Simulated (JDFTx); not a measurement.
## WSi2: 7 runs along one coordinate

System: WSi2 (3 atoms in the cell).
Method: Kohn-Sham DFT of a periodic cell, PBE, PseudoDojo-SR-PBE-0.5-standard, no spin polarisation (JDFTx 1.7.0 (patched build)).

The 7 runs differ only in the geometry, by an even scaling of the cell at fixed fractional positions. The structure derives from an entry of the Crystallography Open Database.

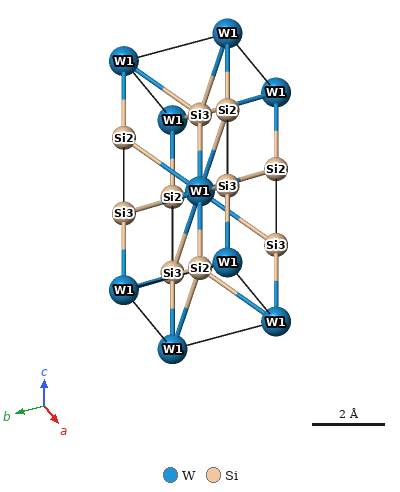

Figure 1. The structure of run 4 (ball-and-stick view of the cell 2 times as large as that of the calculation, set on its symmetry axes, seen at an oblique angle; atoms are numbered from 1 in the order of the input).

## Input of run 4
```
lattice \
   -3.0366009097     3.0366009097     3.0366009097 \
    3.0366009097    -3.0366009097     3.0366009097 \
    7.3981832916     7.3981832916    -7.3981832916
coords-type Lattice
ion W      0.0000000000     0.0000000000     0.0000000000 1
ion Si     0.6653000000     0.6653000000     0.0000000000 1
ion Si     0.3347000000     0.3347000000     0.0000000000 1

ion-species pseudo/W.upf
ion-species pseudo/Si.upf
elec-cutoff 37 296
elec-ex-corr gga-PBE
kpoint-folding 12 12 12
elec-smearing Fermi 0.0018374661
elec-n-bands 17
electronic-SCF nIterations 100 energyDiffThreshold 1e-09
electronic-minimize nIterations 30 energyDiffThreshold 1e-7
forces-output-coords Cartesian

dump-name run.$VAR
dump End Ecomponents EigStats BandEigs Kpoints Forces Stress ElecDensity Dtot KEdensity
```

Command:
```bash
jdftx -c 1 -i Si2W.in -o Si2W.out
```

Run 3 differs from it as follows:
```diff
-   -3.0366009097     3.0366009097     3.0366009097 \
-    3.0366009097    -3.0366009097     3.0366009097 \
-    7.3981832916     7.3981832916    -7.3981832916
+   -3.0162204237     3.0162204237     3.0162204237 \
+    3.0162204237    -3.0162204237     3.0162204237 \
+    7.3485295587     7.3485295587    -7.3485295587
```

## Results, with one run withheld

| run | volume per atom (Å³) | free energy per atom, from the lowest run given (meV) | pressure (GPa) |
| --- | --- | --- | --- |
| 1 | 12.670 | 58.56 | 19.95 |
| 2 | 12.939 | 30.18 | 13.82 |
| 3 | 13.209 | ? | ? |
| 4 | 13.479 | 1.84 | 3.33 |
| 5 | 13.748 | 0.00 | −1.13 |
| 6 | 14.018 | 5.29 | −5.14 |
| 7 | 14.287 | 16.98 | −8.75 |

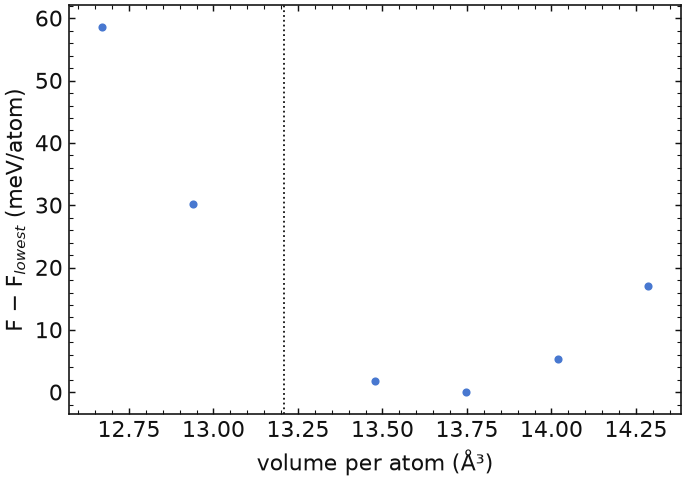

Figure 2. Free energy per atom of the runs given; the dotted line marks run 3.

Fit the runs given and predict run 3.

A cubic polynomial in V^(−2/3) (the Birch–Murnaghan form), fitted to the 6 runs given, misses them by at most 0.02 meV per atom. With x = V^(−2/3) − 0.17635 Å⁻², it reads F = 1.3464 + 2099.1 x + 6.9673e+05 x² + 8.6501e+05 x³ (meV per atom). At run 3 it gives 11.58 meV per atom, and the run itself gives 11.60. The slope of the fit gives a pressure −dF/dV of 8.32 GPa there, and the run prints 8.29 GPa. The fit has its minimum at 13.679 Å³ per atom, where V d²F/dV² gives 221 GPa. Cell shape and fractional positions are held, so this is the stiffness under even scaling; the relaxed bulk modulus wasn't computed.

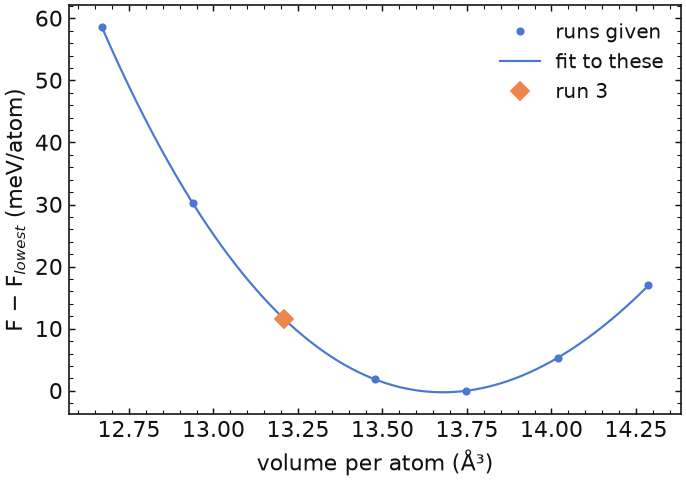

Figure 3. The fit and the withheld run.

## Some lines of the output (run 3)
```
[...]
unit cell volume = 267.416
     Etot =      -76.9783681826344406
        F =      -76.9784366590851334
	HOMO-LUMO gap: +0.002621
	Optical gap  : +0.015742 at state 152 ( [ +0.333333 +0.500000 -0.416667 ] spin 0 )
```

Notes: Spin–orbit coupling is left out, which matters for W.

Cost: 7 timed runs behind this (PBE equation of state; inputs of 3 atoms) took 4.7 to 5.2 min of wall time each (median 4.9 min), on one thread of Intel Xeon 6975P-C (Granite Rapids). The hosts were shared with other jobs.
